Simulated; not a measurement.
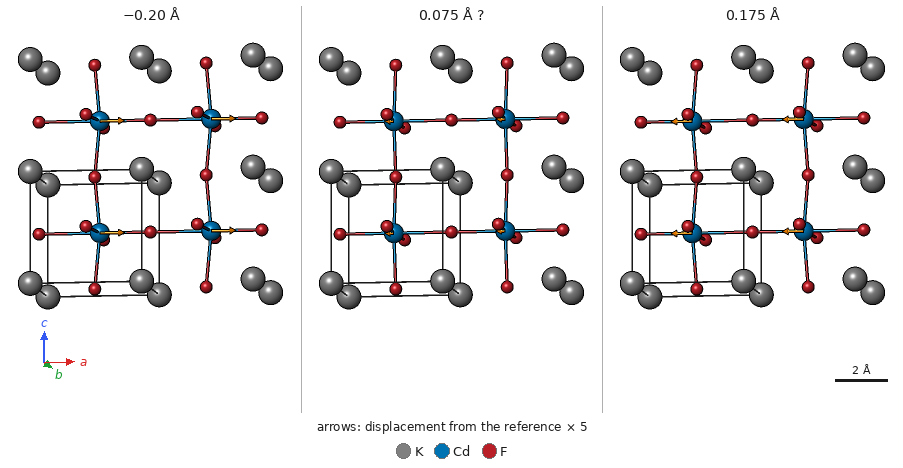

A scan of solid KCdF$_{3}$ (Pm-3m): the whole Cd sublattice is shifted rigidly, towards the nearest copy of atom 3 (F) at 2.191 Å, all else fixed. Style: ball-and-stick. Shown: the cell of the calculation, repeated 2 × 1 × 2 with one cell outlined, along the b axis, with a slight tilt. Orange arrows: displacements from the reference.

Level of theory: DFT PBEsol, scalar-relativistic, plane waves, PAW. Set-up: plane-wave cutoff 420 eV; k-point mesh 6 × 6 × 6; occupations gaussian; smearing width 0.05 eV; no spin polarisation. Energies (free energies at the smearing named) are counted from the cell as listed in its source, which wasn't relaxed.

```tsv
displacement (Å)	ΔE (meV/cell)
−0.200	215.6
−0.100	49.6
0.000	0.0
0.025	3.0
0.050	12.1
0.075	?
0.125	78.7
0.150	115.6
0.175	160.9
```

Q: One row is withheld. What is its energy?

A: A straight line between the two neighbours gives 34.3 meV/cell. A cubic through the four nearest rows (0.025, 0.050, 0.125, 0.150) gives, with Lagrange weights, (−0.3000)(3.0) + (1.0000)(12.1) + (0.5000)(78.7) + (−0.2000)(115.6) = 27.4 meV/cell. The calculation gives 27.6 meV/cell, so the cubic is 0.2 meV/cell too low and the straight line 6.7 meV/cell too high, as the curve bends upwards here.

The whole profile:

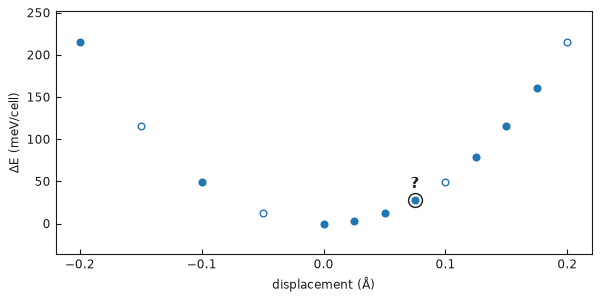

Timing: 9 of the runs behind this (PBEsol single point; inputs of 5 atoms) took 2.8 to 7.8 s of wall time each (median 6.6 s), on one thread (processor not recorded). The program was a development build.
